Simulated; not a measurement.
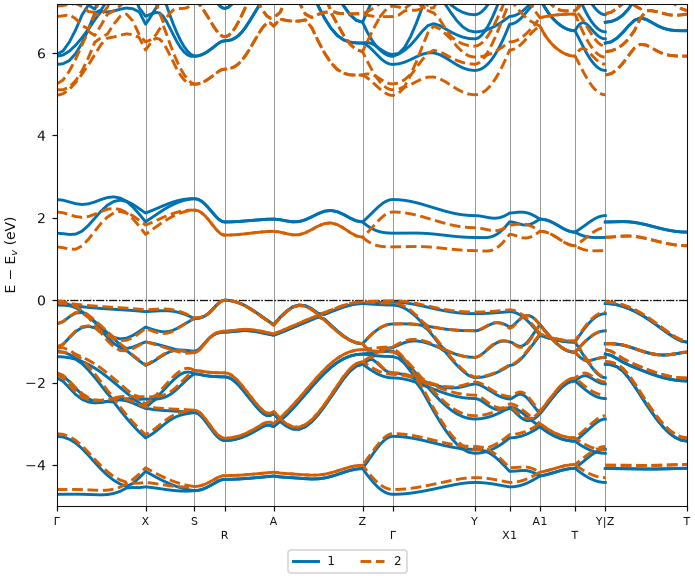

Band structures of I, space group Cmce (No. 64), 4 atoms in the primitive cell (a = 4.35 Å, b = 4.35 Å, c = 9.79 Å, α = 90.00°, β = 90.00°, γ = 66.76°), by two methods on the same cell. Each is counted from its own valence-band top.

**Which curve is which? The methods: r2SCAN, LDA.**

1 is r2SCAN; 2 is LDA. r2SCAN gives a gap of 1.52 eV along the path and LDA gives a gap of 1.19 eV along the path.

Settings. r2SCAN: built-in PAW, no spin polarisation, no spin-orbit coupling, 7×7×3 k mesh, 500 eV cutoff, Fermi-Dirac smearing of 0.05 eV. LDA: built-in PAW, no spin polarisation, no spin-orbit coupling, 7×7×3 k mesh, 420 eV cutoff, Fermi-Dirac smearing of 0.05 eV.

In reduced coordinates of the cell that was run, X is (0.359, −0.359, 0), S is (0, −0.5, 0), R is (0, −0.5, −0.5), A is (0.359, −0.359, −0.5), Z is (0, 0, −0.5), Y is (−0.5, −0.5, 0), X1 is (−0.359, −0.641, 0), A1 is (−0.359, −0.641, −0.5) and T is (−0.5, −0.5, −0.5). Spin-orbit coupling is left out, which matters for I. The PAW data sets were made with another functional. LDA, GGA and most meta-GGA functionals understate gaps.

Wall time of the runs with 4 atoms in the input: LDA band structure, 36 s; r2SCAN band structure, 58 s. They ran on 2 threads of Arm Neoverse V1. Launch command: `dft run input.yaml --threads 2 --pin off --max-ram 5120MiB --backend cpu --events-out ev --progress --plain --runs-dir out`. This isn't a like-for-like benchmark. The hosts were shared, and the program was a development build.
